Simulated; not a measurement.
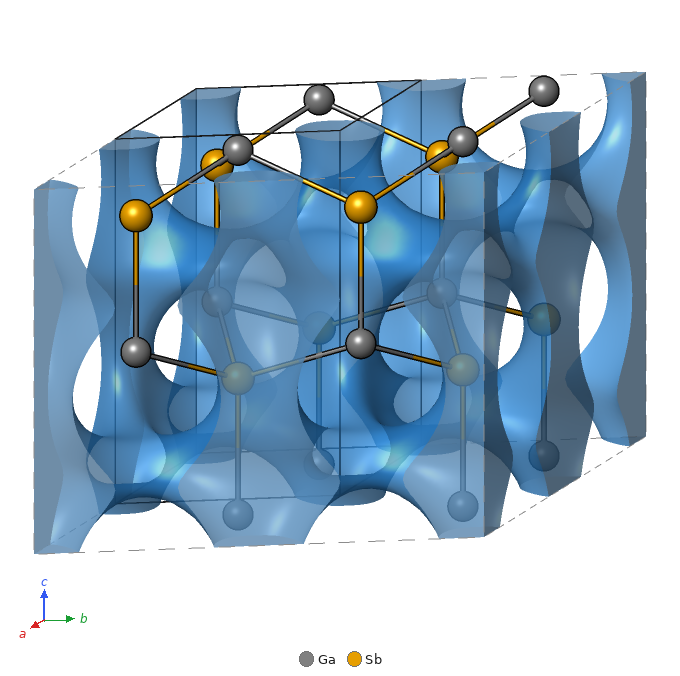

Crystal voids of GaSb in space group P6_3mc: the blue surface encloses the regions where the procrystal electron density, the sum of the densities of spherically averaged neutral Hartree-Fock atoms, is below 0.01 e/bohr³ (2×2×1 cells, view slightly off an axis). No self-consistent density enters. Pale faces close the region where the drawn box cuts it. From Rb on the atoms have core potentials, so only their outer electrons count. The usual level for crystal voids is 0.002 e/bohr³; this crystal has almost no region below it, so a higher level is used, which marks the interstitial space of lowest density.

The cell is taken from the geometry relaxed with DFT PBE, scalar-relativistic, plane waves, PAW.

```cif
data_structure
_symmetry_space_group_name_H-M 'P6_3mc'
_symmetry_Int_Tables_number 186
_cell_length_a 4.3798
_cell_length_b 4.3798
_cell_length_c 7.2162
_cell_angle_alpha 90.000
_cell_angle_beta 90.000
_cell_angle_gamma 120.000
_cell_volume 119.88
loop_
_atom_site_label
_atom_site_type_symbol
_atom_site_symmetry_multiplicity
_atom_site_Wyckoff_symbol
_atom_site_fract_x
_atom_site_fract_y
_atom_site_fract_z
_atom_site_occupancy
Ga1 Ga 2 b 0.66667 0.33333 0.50035 1
Sb1 Sb 2 b 0.66667 0.33333 0.87455 1
```

What share of the cell is void by this measure?

The voids take about 30 % of the cell (36 Å³ of 119.9 Å³) and are bounded by about 70 Å² of surface per cell.

Are the voids connected in the whole crystal?

Where they connect, they form a three-dimensional network.

How low does the density fall, and where?

To about 0.0037 e/bohr³ near 0.00, 0.00, 0.17 (fractional), 2.8 Å from the nearest nucleus.

At what density do the voids first join through the crystal?

At about 0.0057 e/bohr³, as one-dimensional channels along [001].

Run time: a run of the PBE cell relaxation behind this (4 atoms in its input) took 2 min of wall time on one thread of Intel Xeon Platinum 8488C (Sapphire Rapids), with a peak memory of 0.58 GiB. Launch command: `dft run input.yaml --threads 1 --pin off --max-ram 2560MiB --backend cpu --events-out ev --progress --plain --runs-dir out`. The host was shared with other jobs. The program was a development build.
